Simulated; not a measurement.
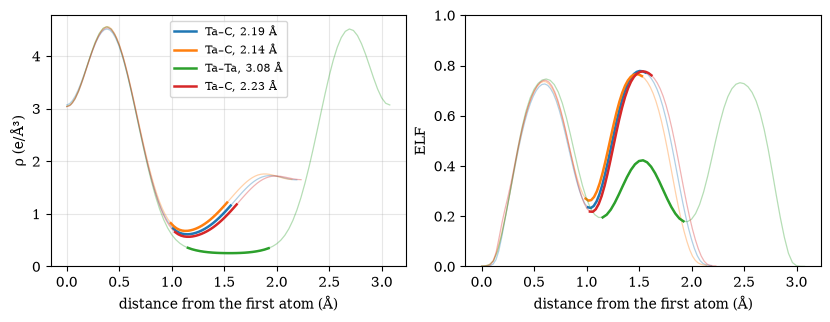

*Ta4C3. Valence pseudo-density and electron localisation function along straight lines between neighbouring atoms. Thin, pale parts lie inside the atomic spheres.*

Space group R3m; a structure from a database of computed crystals, not necessarily the ambient phase.

Level of theory: DFT r2SCAN, scalar-relativistic, plane waves, PAW.

In a PAW calculation such maps are meaningful between the atoms, not at the nuclei.

Question: Compare the contacts.

Answer: Ta–C (2.19 Å): ρ is about 0.63 e/Å³ halfway; the ELF peaks at about 0.80 in the valence shell of C, 0.7 Å from its nucleus, and is about 0.25 at the midpoint.
Ta–C (2.14 Å): ρ at the midpoint is about 0.7 e/Å³; the ELF peaks at about 0.75 in the valence shell of C, 0.7 Å from its nucleus, and is about 0.30 at the midpoint.
Ta–Ta (3.08 Å): ρ is about 0.25 e/Å³ halfway; the ELF is about 0.40 at the midpoint.
Ta–C (2.23 Å): the density is about 0.57 e/Å³ at the midpoint; the ELF peaks at about 0.80 in the valence shell of C, 0.7 Å from its nucleus, and is about 0.25 at the midpoint.

Run time: a run of the r2SCAN cell relaxation behind this (7 atoms in its input) took 13 min (wall time) on 2 threads of Intel Xeon at 2.5 GHz (Skylake/Cascade Lake), with a peak memory of 1 GiB. The host was shared, so the time is rough. The program was a development build.
